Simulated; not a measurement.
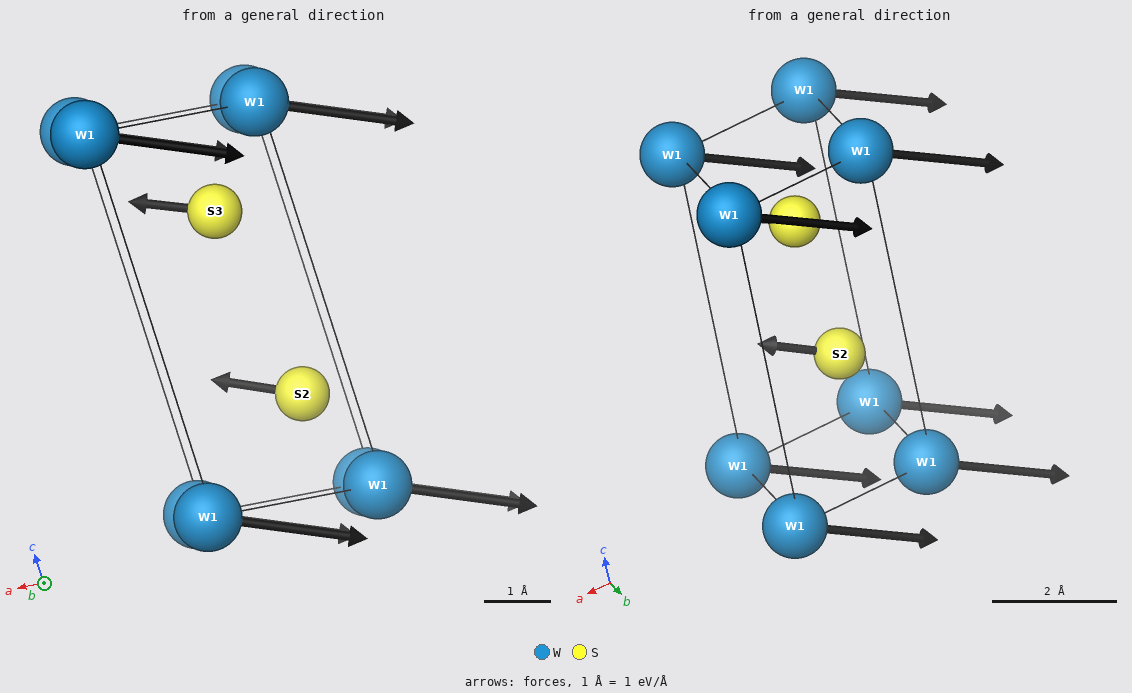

View from two general directions, drawn as a spheres-only model. The lines enclose the cell (the run's own, in a reduced setting); boundary atoms appear with their images. The arrows are the computed forces on the atoms.

System: WS2. The calculation used DFT PBEsol, scalar-relativistic, plane waves, PAW, with a kinetic-energy cutoff of 420 eV, k-points about 0.19 Å⁻¹ apart, Gaussian smearing of 0.02 eV, no spin polarisation.

### Is this an equilibrium geometry?

No. The atoms still feel forces of up to about 2 eV/Å, far above a usual threshold of 0.01 to 0.03 eV/Å.

### Which atom feels the largest force?

W1, about 2 eV/Å.

### State the average force for each kind of atom.

Mean magnitudes: about W 2 eV/Å, S 0.99 eV/Å.

The structure was taken from a structure as deposited in the Crystallography Open Database. The cell was then strained or its atoms displaced on purpose. It was run through an electronic-structure code as a DFT input.

Timing: the PBEsol single point behind this (3 atoms in its input) took 34 s of wall time on one thread (processor not recorded). The program was a development build.
